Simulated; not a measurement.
Run report: LaH3, density-of-states calculation

The run: density-of-states calculation of LaH3 (I4/mmm, 4 atoms in the cell). Method and program: DFT PBE0 form with exact-exchange fraction 0.15, scalar-relativistic, plane waves, PAW, no spin polarisation.

The structure derives from a Materials Project entry. Figures and captions count atoms from 1; the log counts them from 0 in places.

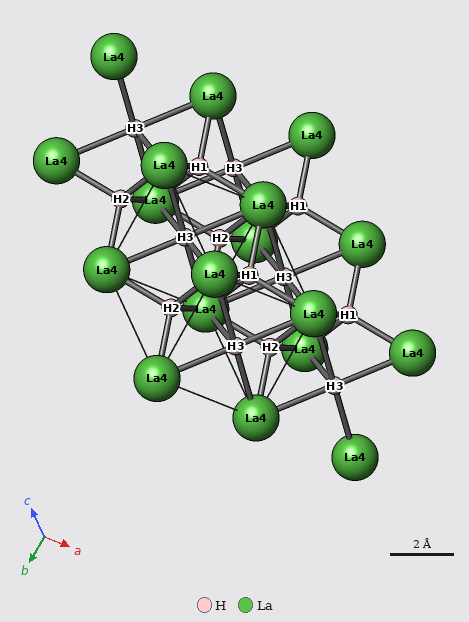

The input geometry (ball-and-stick view of the cell of the calculation, repeated 2 × 1 × 2, seen at an oblique angle; atoms are numbered from 1 in the order of the input).

Input file:
```yaml
crystal:
  lattice:
    - [-1.9567115068, 1.9567115068, 2.8121605189]
    - [1.9567115068, -1.9567115068, 2.8121605189]
    - [1.9567115068, 1.9567115068, -2.8121605189]
  atoms:
    - { symbol: H, position: [0.75, 0.25, 0.5] }
    - { symbol: H, position: [0.25, 0.75, 0.5] }
    - { symbol: H, position: [0.5, 0.5, 0.0] }
    - { symbol: La, position: [0.0, 0.0, 0.0] }
basis:
  ecutwfc: 420
  ecutrho_ratio: 4
kpoints:
  mp_grid: { grid: [6, 6, 6] }
hamiltonian:
  xc: { exchange: pbe, correlation: pbe, exx: { coeff: 0.15 } }
scf:
  occupations: { method: gaussian, width: 0.05 }
  n_extra_bands: 11
output:
  forces: true
  stress: true
  eigenvalues: true
  populations: true
  hubbard: { sites: [{ species: La, l: f }] }
  dos: { projected: true, de: 0.02 }
  write_density: true
  write_potential: true
  elf: true
  volumetric_format: npy
```

Command:
```bash
dft run input.yaml --threads 4 --pin off --max-ram 6144MiB --backend cpu --events-out ev --progress --plain --runs-dir out
```

Log:
```
Warning: output.stress: scf.convergence.dr2_threshold = 1e-7 eV (the SCF's general default) is looser than the 4e-10 eV advised for a printed stress (1e-10 eV for each atom of the cell: 4). What an SCF threshold leaves in a stress goes as its square root, and in the free energy as the threshold itself, and one threshold admits the most on a small cell: of the crystals measured, under no hybrid functional and no lock of the moments, on runs that ended without the residual-converged pass, on stresses that held no estimate of that error, the worst erred by over 100 MPa in a component at 1e-7 eV an atom and by under 5 at 1e-10. Set scf.convergence.dr2_threshold to 4e-10 eV or tighter. The threshold is an SCF's pass mark: one that does not reach it within its budget of iterations ends unconverged, or closes short of it on a stop that the run arms, and scf.convergence.dr2_threshold's page says what that costs each kind of run
Warning: output.stress: scf.exx.energy_threshold = 1e-6 eV is looser than the 4e-8 eV advised for a stress under a hybrid functional (1e-8 eV for each atom of the cell: 4). Every SCF of the exchange loop can meet its threshold on dr2 while the loop round them stops early: no threshold on dr2 bounds what that leaves in the stress. Set scf.exx.energy_threshold to 4e-8 eV or tighter. The threshold is the loop's pass mark: a loop that does not reach it within its budget of cycles ends unconverged, and scf.exx.energy_threshold's page has the law
La: projections on atomic orbitals take those of the free atom [Kr 4d10] 4f0 5s2 5p6 5d1 6s2, of charge +0.00 (hamiltonian.pseudopotentials.projection_atoms); the dataset's partial waves leave at most 1.9e-5 of an orbital's norm unspanned inside its sphere
scf.n_extra_bands = 11 over 7 filled bands (N_el = 14.0): the run solves 18 bands
Engine: dft, aarch64-unknown-linux-gnu
Pseudopotentials: kind: paw
Pseudopotential: H, paw, valence charge 1, recommended cutoff 420 eV (normal), H.paw
Pseudopotential: La, paw, valence charge 11, recommended cutoff 420 eV (normal), La.paw
Functional definition: unnamed
  parameter a_1 = 0.15
  exchange = (1 - a_1)*pbe_x + a_1*exact_x
  correlation = pbe_c
Crystal: 4 atoms, lattice volume = 43.068 Å³
Basis set: ecut = 420 eV, 869 PW (Γ), exchange–correlation on 54×54×54 points (8 copies of the dense FFT grid, shifted against one another)
Bands: 18, of which v1, the nominal top of the filled ones, is band 7 counted from 1 (6 counted from 0)
Symmetry: 16 space group operations
Space group: I4/mmm (ITA 139), of the structure as read, at distance tolerance 3.5e-5 Å
k-points: 30 of 216
Non-local potential: H, projectors of the file, l = 0: 2, l = 1: 1
Non-local potential: La, projectors of the file, l = 0: 3, l = 1: 2, l = 2: 2, l = 3: 3
PAW form: soft (Blöchl's): semilocal exchange-correlation on the pseudo side does not see the compensation charge
PAW frozen core: La, regenerated for the run's functional, and the local potential with it (the file was generated under x = pbe(κ = 0.804, μ = 0.2195149727645171), c = pbe(β = 0.06672455060314922))
PAW one-centre angular grid: H, 110 points (default); XC on 64 Gauss nodes
PAW one-centre angular grid: La, 590 points (default); XC on 64 Gauss nodes
Initial density: superposition of atomic densities (neutral atoms: chi_scale 0, normalization atom), corrected by the library's trained network
Initial wavefunctions: pseudopotential atomic-orbital guess
Functional: x = pbe(κ = 0.804, μ = 0.2195149727645171), c = pbe(β = 0.06672455060314922), warm-up for x = 0.85 pbe(κ = 0.804, μ = 0.2195149727645171) + 0.15 exact, c = pbe(β = 0.06672455060314922)
SCF iter   1: F=—  HF=-6299.988341 eV  |F-HF|=—  |Δ(HF+E_count)|=         —  Δρ=2.93e-3  dr2=2.65e-3  ethr=1.77e-3  ⟨swp⟩=5.0  Hψ=2235  notcnv=0
preconditioner: auto → none  [insulator: Δε(μ)=0.874 eV  Ē_g=12.927 eV  σ=0.050 eV  W_gap=0.75  n_scr=10 (ndim 8)  ℏωp=19.6 eV  f_vac=0.000  D(μ)=0.33/eV (n_scr^D=0)]
iter 2 solved again at ethr=1.35e-6 eV; its pass at ethr=1.90e-5 eV (dr2=1.89e-4 eV) is discarded
SCF iter   2: F=—  HF=-6299.988320 eV  |F-HF|=—  |Δ(HF+E_count)|=   2.12e-5  Δρ=1.12e-3  dr2=1.79e-4  ethr=1.35e-6  ⟨swp⟩=2.6  Hψ=1694  notcnv=0
SCF iter   3: F=—  HF=-6299.988567 eV  |F-HF|=—  |Δ(HF+E_count)|=   2.47e-4  Δρ=3.57e-4  dr2=1.63e-5  ethr=1.28e-6  ⟨swp⟩=3.5  Hψ=843  notcnv=0
SCF iter   4: F=—  HF=-6299.988600 eV  |F-HF|=—  |Δ(HF+E_count)|=   3.35e-5  Δρ=8.63e-5  dr2=3.54e-6  ethr=1.16e-7  ⟨swp⟩=4.0  Hψ=1003  notcnv=0
SCF iter   5: F=—  HF=-6299.988599 eV  |F-HF|=—  |Δ(HF+E_count)|=   7.17e-7  Δρ=1.31e-5  dr2=3.15e-8  ethr=2.53e-8  ⟨swp⟩=2.8  Hψ=779  notcnv=0
SCF iter   6: F=—  HF=-6299.988599 eV  |F-HF|=—  |Δ(HF+E_count)|=   8.17e-8  Δρ=5.62e-6  dr2=1.29e-8  ethr=2.25e-10  ⟨swp⟩=5.0  Hψ=1211  notcnv=0
SCF iter   7: F=-6299.988599 eV  HF=-6299.988599 eV  |F-HF|=5.91e-11  |Δ(HF+E_count)|=   2.49e-9  Δρ=1.32e-6  dr2=3.55e-10  ethr=9.24e-11  ⟨swp⟩=3.3  Hψ=814  notcnv=0
SCF 1 converged in 7 iterations: F = -6299.988599 eV  dr2 = 3.55e-10
  greatest PAW one-centre occupation: 0.972 electrons in one spin orbital (limit 2), on the La atom at site 3 (counted from 0), in its partial waves of l = 0
Initial density: handed on by an earlier stage of this run
Initial wavefunctions: those handed on with the density
Functional: x = 0.85 pbe(κ = 0.804, μ = 0.2195149727645171) + 0.15 exact, c = pbe(β = 0.06672455060314922)
Frozen-core exchange: fock
iter 1 solved again at ethr=1.80e-4 eV; its pass at ethr=1.00e-1 eV (dr2=2.52e-2 eV) is discarded
SCF iter   1: F=—  HF=-6302.232962 eV  |F-HF|=—  |Δ(HF+E_count)|=         —  Δρ=6.17e-3  dr2=2.98e-2  ethr=1.80e-4  ⟨swp⟩=5.4  Hψ=2908  notcnv=0
preconditioner: auto → none  [insulator: Δε(μ)=0.174 eV  Ē_g=15.150 eV  σ=0.050 eV  W_gap=0.98  n_scr=10 (ndim 8)  ℏωp=19.6 eV  f_vac=0.000  D(μ)=0.02/eV (n_scr^D=0)]
SCF iter   2: F=—  HF=-6302.220163 eV  |F-HF|=—  |Δ(HF+E_count)|=   1.28e-2  Δρ=1.49e-3  dr2=5.30e-4  ethr=1.80e-4  ⟨swp⟩=4.0  Hψ=1656  notcnv=0
SCF iter   3: F=—  HF=-6302.220133 eV  |F-HF|=—  |Δ(HF+E_count)|=   2.99e-5  Δρ=6.49e-4  dr2=8.77e-5  ethr=3.09e-6  ⟨swp⟩=2.4  Hψ=764  notcnv=0
SCF iter   4: F=—  HF=-6302.220152 eV  |F-HF|=—  |Δ(HF+E_count)|=   1.85e-5  Δρ=8.50e-5  dr2=2.78e-5  ethr=4.33e-7  ⟨swp⟩=2.5  Hψ=780  notcnv=0
SCF iter   5: F=—  HF=-6302.220153 eV  |F-HF|=—  |Δ(HF+E_count)|=   1.58e-6  Δρ=2.53e-5  dr2=2.67e-5  ethr=8.70e-9  ⟨swp⟩=4.1  Hψ=1498  notcnv=0
SCF iter   6: F=—  HF=-6302.224959 eV  |F-HF|=—  |Δ(HF+E_count)|=   4.81e-3  Δρ=8.66e-4  dr2=5.01e-4  ethr=1.50e-9  ⟨swp⟩=5.8  Hψ=2136  notcnv=0
SCF iter   7: F=—  HF=-6302.224792 eV  |F-HF|=—  |Δ(HF+E_count)|=   1.67e-4  Δρ=2.95e-4  dr2=7.10e-5  ethr=1.50e-9  ⟨swp⟩=5.3  Hψ=2040  notcnv=0
SCF iter   8: F=—  HF=-6302.224780 eV  |F-HF|=—  |Δ(HF+E_count)|=   1.12e-5  Δρ=4.04e-5  dr2=4.07e-5  ethr=1.50e-9  ⟨swp⟩=4.3  Hψ=1790  notcnv=0
SCF iter   9: F=-6302.225308 eV  HF=-6302.225312 eV  |F-HF|=4.15e-6  |Δ(HF+E_count)|=   5.31e-4  Δρ=1.05e-4  dr2=5.87e-6  ethr=1.50e-9  ⟨swp⟩=5.1  Hψ=1313  notcnv=0
SCF 2 stopped early in 9 iterations: F = -6302.225308 eV  dr2 = 5.87e-6
  greatest PAW one-centre occupation: 0.974 electrons in one spin orbital (limit 2), on the La atom at site 3 (counted from 0), in its partial waves of l = 0
hybrid outer 1: dexx = +5.979e-3 eV, tail = 2.30e-5 eV
Frozen-core exchange: fock
SCF iter   1: F=—  HF=-6302.225188 eV  |F-HF|=—  |Δ(HF+E_count)|=         —  Δρ=4.89e-5  dr2=6.65e-6  ethr=8.23e-7  ⟨swp⟩=2.6  Hψ=1102  notcnv=0
preconditioner: auto → none  [insulator: Δε(μ)=0.367 eV  Ē_g=14.998 eV  σ=0.050 eV  W_gap=1.00  n_scr=10 (ndim 8)  ℏωp=19.6 eV  f_vac=0.000  D(μ)=0.00/eV (n_scr^D=0)]
SCF iter   2: F=—  HF=-6302.225189 eV  |F-HF|=—  |Δ(HF+E_count)|=   2.84e-7  Δρ=1.78e-5  dr2=5.99e-6  ethr=5.76e-9  ⟨swp⟩=4.7  Hψ=974  notcnv=0
SCF iter   3: F=—  HF=-6302.225364 eV  |F-HF|=—  |Δ(HF+E_count)|=   1.75e-4  Δρ=3.98e-5  dr2=6.20e-7  ethr=7.93e-10  ⟨swp⟩=4.5  Hψ=1206  notcnv=0
SCF iter   4: F=—  HF=-6302.225364 eV  |F-HF|=—  |Δ(HF+E_count)|=   1.93e-7  Δρ=1.18e-5  dr2=9.83e-8  ethr=7.93e-10  ⟨swp⟩=3.9  Hψ=906  notcnv=0
SCF iter   5: F=—  HF=-6302.225364 eV  |F-HF|=—  |Δ(HF+E_count)|=   2.32e-8  Δρ=1.92e-6  dr2=3.86e-8  ethr=4.59e-10  ⟨swp⟩=2.9  Hψ=796  notcnv=0
SCF iter   6: F=-6302.225364 eV  HF=-6302.225364 eV  |F-HF|=6.41e-9  |Δ(HF+E_count)|=   3.17e-7  Δρ=5.46e-6  dr2=1.11e-8  ethr=1.28e-11  ⟨swp⟩=4.7  Hψ=1636  notcnv=0
SCF 3 converged in 6 iterations: F = -6302.225364 eV  dr2 = 1.11e-8
  Residual-converged pass: ⟨swp⟩=2.1  Hψ=739  notcnv=0  max |occ|·‖R‖ = 2.4e-6 eV (tolerance 2.4e-6 eV)  dr2=1.11e-8  dr2_onsite=5.40e-10  max |Δocc| = 2.9e-17
```

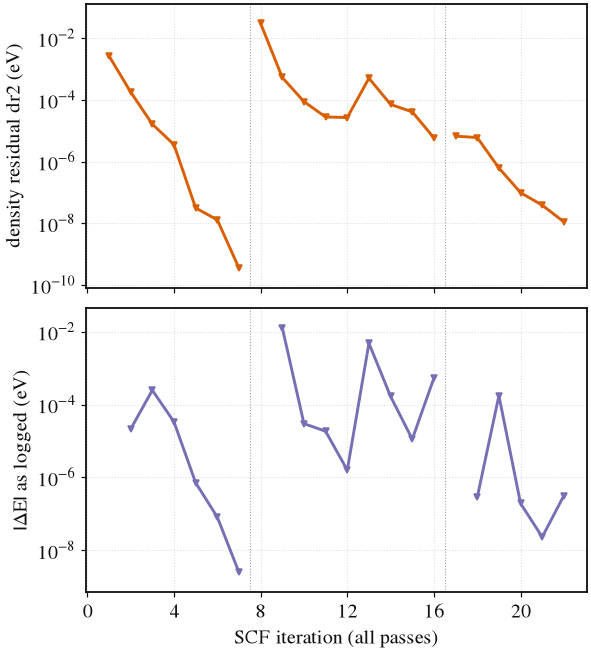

Convergence of the self-consistent field: density residual dr2 and size of the energy change against the SCF iteration. The run starts with a semilocal functional; after that each stretch between dotted lines is one SCF of the hybrid functional between two exact rebuilds of the exchange operator by the outer loop. Early passes are stopped at a loose threshold. The passes take 7, 9 and 6 iterations.

```
hybrid outer 2: dexx = +2.764e-7 eV, tail = 2.72e-8 eV, Δε = 2.94e-3 eV (about 1.84e-4 eV left of the loop's levels)
hybrid SCF converged: 2 outer / 15 inner (+7 warm-up), last move |dexx| = 2.76e-7 eV, tail = 2.72e-8 eV
Stability not checked: this state was not tested for a lower state beside it, because the functional holds exact exchange (a hybrid, or Hartree-Fock), whose exchange loop this test does not read (fock_operator; see scf.lower_state_search)
Free energy (F): -6302.225364 eV
Frozen-core exchange: fock
Harris-Foulkes:  -6302.225364 eV  (|F-HF|=6.41e-9)
Internal energy: -6302.225364 eV  (E = F + TS)
E sigma→0 (E₀):  -6302.225364 eV
Fermi energy:    11.012099 eV
--- Per-component energies (eV) ---
  E_band       = -61.868513
  E_kinetic    = 232.082661
  E_local      = -323.819518  (includes V_loc(G=0)·N_el)
  E_nonlocal   = 98.910121
  E_hartree    = 97.079912
  E_xc         = -144.462619
  E_vxc        = -158.636578  (∫ρ·V_xc dr)
  E_exx        = -19.792204  (= α·E_x^exact, valence–valence)
  E_paw        = -5422.829877  (= ΣΔE_a)
  E_vpaw       = -64.977558  (= ΣTr[D̂ρ^β])
  E_aug_tail   = -0.003554  (compensation charges beyond the density's cutoff)
  E_ewald      = -819.285497
  E_core_change = -0.104789  (= ΣΔE_core)
  E_smearing   = -0.000000  (= −TS)
  E_closure    = -0.000000  (closes the sum)
  Σ components = -6302.225364   (vs F -6302.225364, Δ=9.09e-13)
--- Forces (eV/Å), atoms counted from 1 ---
  atom   1  H     -0.00000000     0.00000000     0.00000000
  atom   2  H      0.00000000    -0.00000000     0.00000000
  atom   3  H     -0.00000000     0.00000000     0.00000000
  atom   4  La     0.00000000     0.00000000     0.00000000
  max |Σ_I F_I| component: 1.63e-19 eV/Å
--- Stress (GPa, compression-positive) ---
       -0.104579      -0.000000      -0.000000
       -0.000000      -0.104579      -0.000000
        0.000000       0.000000      -0.131664
  P = ⅓ Tr σ = -0.1136 GPa (-1.136 kbar)
--- Band table (eV; the first three rows and the last of 30) ---
  k-point 0: bands = ["-24.6920", "-7.2033", "-7.1964", "-7.1964", "1.6458", "7.1779", "10.8325", "11.3711", "11.4827", "11.4827", "13.1531", "13.1955", "13.1955", "13.9761", "13.9824", "13.9824", "14.0145", "14.1926"]
  k-point 1: bands = ["-24.6460", "-7.5621", "-7.2957", "-7.2936", "2.5819", "6.0385", "9.2179", "11.8435", "11.8823", "12.7523", "13.3565", "13.3695", "13.5562", "13.7524", "14.0377", "14.0680", "14.0739", "14.6552"]
  k-point 2: bands = ["-24.5533", "-8.1422", "-7.4881", "-7.4695", "4.2287", "4.7054", "7.1062", "12.8298", "12.8888", "13.5284", "13.6013", "13.6380", "13.6442", "13.9610", "14.6288", "14.6722", "15.3323", "15.6692"]
  k-point 29: bands = ["-24.5145", "-8.3902", "-7.5403", "-7.5403", "4.3187", "4.5408", "6.8488", "13.2820", "13.2820", "13.5186", "13.7118", "13.7272", "13.7272", "13.9955", "15.8490", "16.0171", "16.0171", "17.0327"]
--- Löwdin populations: 4 sites ---
  site symbol       q [e]
     0      H      1.1780
     1      H      1.1780
     2      H      1.1896
     3     La     10.4355
  spilling = 0.001355 (of n_electrons = 14.000000)
--- Occupation matrices: 1 shell (Löwdin-built; ε = 2.00e-2, provisional) ---
  La3 f_4F: site group D4h (4/mmm)
  La3 f_4F -      Tr n = 0.1087  λ = 0.001 0.001 0.001 0.023 0.025 0.025 0.033  [3× xyz 0.33 (T2u 1.00) Eu(0.67) | 4× z3 0.25 (T1u 0.75) Eu(0.50)]
  Tr n, λ and their labels are of the run-group-symmetrised matrices; stabiliser: 32 of 32 elements of G0×{1,Θ} (closed), max defect 7.4e-17 at τ = 4.2e-3
```

File populations.tsv:
```
# site	symbol	l	j	q
# orbitals = lowdin
# n_electrons = 14.000000
# spilling = 0.001355
# projection_atom_La: [Kr 4d10] 4f0 5s2 5p6 5d1 6s2
0	H	0_1S	-	1.177967
1	H	0_1S	-	1.177967
2	H	0_1S	-	1.189556
3	La	0_5S	-	1.938531
3	La	0_6S	-	0.380634
3	La	1_5P	-	5.979030
3	La	2_5D	-	1.919971
3	La	3_4F	-	0.217374
```

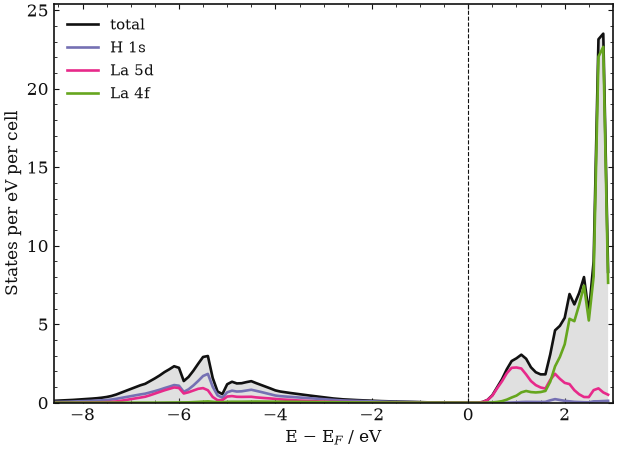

Density of states (projected on Löwdin-orthogonalised atomic shells), with energies from the Fermi level. There is a gap of 0.37 eV on the k-point mesh.

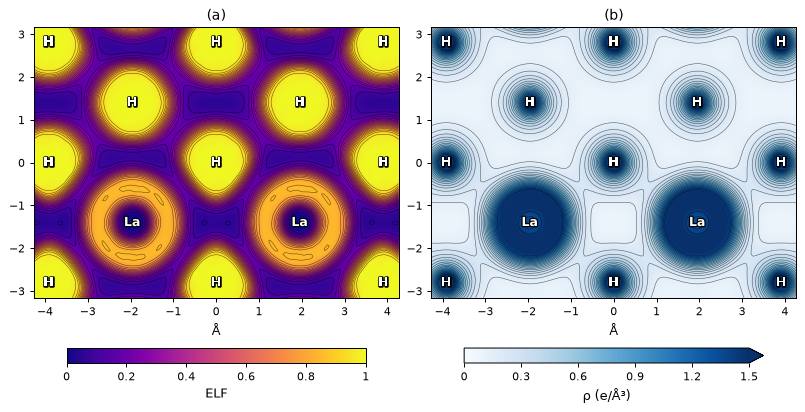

(a) electron localisation function; (b) valence pseudo-density on the (100) plane of the conventional cell. Atoms in the plane: H and La. La–H (2.41 Å): ρ is about 0.38 e/Å³ halfway, with its minimum of 0.23 e/Å³ about 1.5 Å from La; the ELF climbs to about 1 towards the hydrogen. Away from the nuclei the density in this plane falls to 0.08 e/Å³ at its lowest. The strong features right at La lie inside the PAW spheres (semicore, d or f shells) and say nothing about bonding. The fields are those of the smooth PAW valence density.

Summary:

```json
{"quantity": "outcome", "value": "converged"}
{"quantity": "space group (tolerance 0.01 Å)", "value": "I4/mmm (139)"}
{"quantity": "electrons treated", "value": "14"}
{"quantity": "free energy", "value": "−6302.2254 eV"}
{"quantity": "Fermi energy", "value": "11.012 eV"}
{"quantity": "gap on the k-point mesh", "value": "0.37 eV"}
{"quantity": "pressure", "value": "−0.11 GPa"}
{"quantity": "largest force (length of the vector)", "value": "under 0.001 eV/Å"}
{"quantity": "hardware", "value": "4 threads of Arm Neoverse V1, 24 GiB of memory available, shared host"}
{"quantity": "wall time", "value": "21 s (CPU time 53 s)"}
{"quantity": "peak memory", "value": "1.2 GiB"}
```

Notes:

The program warns: the exchange loop's threshold is looser than advised for the stress; the SCF threshold is looser than advised for the printed stress.
